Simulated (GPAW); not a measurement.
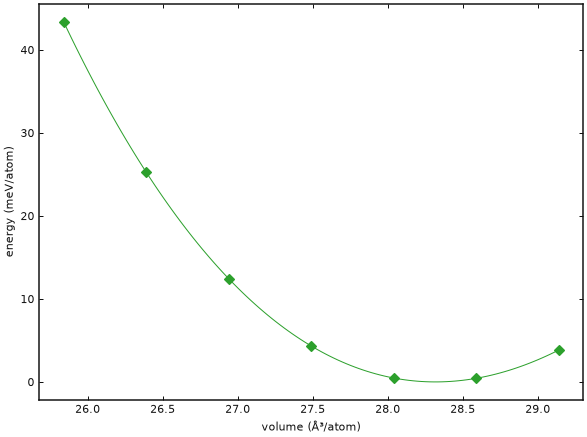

The figure shows the energy against volume for InAs, space group F-43m (No. 216).

The given structure:
```
CELL_PARAMETERS angstrom
0.00000 3.01800 3.01800
3.01800 0.00000 3.01800
3.01800 3.01800 0.00000
ATOMIC_POSITIONS crystal
In 0.00000 0.00000 0.00000
As 0.25000 0.25000 0.25000
```

Method: PAW DFT in plane waves, on a grid or in atomic orbitals, no spin polarisation; energies at scaled volumes of the given cell, shape and fractions fixed, counted from the fit's minimum, third-order Birch-Murnaghan fit (GPAW 26.7.0). Level: AM05.

```json
{"setting": "k mesh", "value": "6×6×6"}
{"setting": "occupations", "value": "Fermi–Dirac"}
{"setting": "smearing width", "value": "0.05 eV"}
{"setting": "potentials", "value": "PAW data sets made by gpaw setup for the functional"}
{"setting": "wave cutoff", "value": "600 eV"}
{"setting": "program settings", "value": "basis pw"}
```

From this curve and the settings, what does the calculation give for the pressure at the same points?

The pressure falls from 6.04 GPa at volume 25.84 Å³/atom to −1.48 GPa at 29.14 Å³/atom, and changes sign near 28.31 Å³/atom.

| volume (Å³/atom) | pressure (GPa) |
| --- | --- |
| 25.84 | 6.04 |
| 26.39 | 4.44 |
| 26.94 | 3.00 |
| 27.49 | 1.69 |
| 28.04 | 0.51 |
| 28.59 | −0.54 |
| 29.14 | −1.48 |

The AM05 equation of state behind this (2 atoms in its input) took 47 s of wall time on one thread of AMD EPYC 7R13 (Zen 3). The host was shared with other jobs, which can slow a run.
